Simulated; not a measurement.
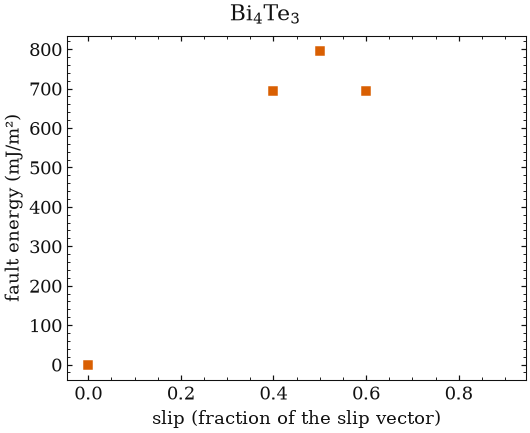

The picture above shows the fault energy against slip for Bi₄Te₃, space group R-3m (No. 166).

Structure:
```xyz
7
Lattice="-4.4381 0.0000 0.0000 -2.2190 -3.8435 0.0000 2.2190 1.2812 13.8358" Properties=species:S:1:pos:R:3 pbc="T T T"
Bi   -3.0021   -1.7333   10.9266
Bi   -0.7831   -0.4521    6.9797
Bi   -0.7831   -0.4521    1.2041
Bi   -5.2212   -3.0145    2.8664
Te    1.4359    0.8290    8.9532
Te   -0.7831   -0.4521   12.6321
Te   -3.0021   -1.7333    5.2742
```

Computed with an electronic-structure code: rigid slide of a crystal across a plane by tilting cell vector c, one fault a cell, unrelaxed, by plane-wave density functional theory with PAW datasets, free energies less that of the undisturbed cell; scalar-relativistic. Level: PBEsol, no spin polarisation.

| setting | value |
| --- | --- |
| wave cutoff | 420 eV |
| k mesh | 9×9×3 |
| occupations | Gaussian |
| smearing width | 0.03 eV |
| k shift | (0, 0, 0) (mesh steps) |
| start | relaxed |
| height of the cut | 0 (fraction of cell vector c) |
| slip vector | (1, 0) (multiples of cell vectors a and b) |

The points at slip 0.6, 0.7, 0.8 and 0.9 follow from computed ones by symmetry.

The points at slip 0.1, 0.2, 0.3, 0.7, 0.8 and 0.9 are left out of the plot. What values does the calculation give there?

| slip (fraction of the slip vector) | fault energy (mJ/m²) |
| --- | --- |
| 0.1 | 52.4 |
| 0.2 | 212.0 |
| 0.3 | 454.5 |
| 0.7 | 454.5 |
| 0.8 | 212.0 |
| 0.9 | 52.4 |

Caveats: narrow smearing for a metal; odd k mesh can miss points on the zone edge.

Run times: 6 of the runs behind this (PBEsol single point; inputs of 7 atoms) needed 20 to 68 s of wall time each (median 42 s), on 2 threads of Intel Xeon 6975P-C (Granite Rapids). Launch command: `dft run input.yaml --threads 2 --pin off --max-ram 5120MiB --backend cpu --events-out ev --progress --plain --runs-dir out`. The hosts were shared, and the program was a development build.
